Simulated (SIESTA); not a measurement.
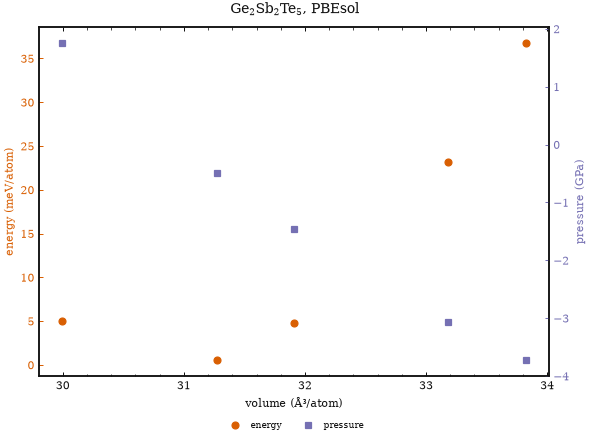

The figure shows the energy and pressure against volume for Ge₂Sb₂Te₅, space group Cm (No. 8).

Cell as given: a = 7.495 Å, b = 7.495 Å, c = 9.672 Å, α = 130.12°, β = 130.12°, γ = 48.29°; 9 atoms.

How it was computed, with SIESTA 5.4.2: DFT in numerical atomic orbitals with pseudopotentials, no spin polarisation; energies at scaled volumes of the given cell, shape and fractions fixed, counted from the fit's minimum, third-order Birch-Murnaghan fit. Level: PBEsol.

- k mesh: 4×4×3
- occupations: Fermi–Dirac
- smearing width: 0.05 eV
- potentials: PseudoDojo 0.4 standard, converted to PSML, two zetas on semicore shells
- program settings: basis DZP, mesh cutoff 800 Ry

The points at volume 30.63 Å³/atom and 32.55 Å³/atom are left out of the plot. What values does the calculation give there?

| volume (Å³/atom) | energy (meV/atom) | pressure (GPa) |
| --- | --- | --- |
| 30.63 | 0.53 | 0.54 |
| 32.55 | 12.38 | −2.33 |

Caveats: mulliken charges of long orbitals; the atomic fractions, and in a volume scan the shape, are frozen while scaling, which makes layered, chain and framework solids too stiff.

Timing: the PBEsol equation of state behind this (9 atoms in its input) took 30 min of wall time on one thread of Arm Neoverse V2. The host was shared, so the time is rough.
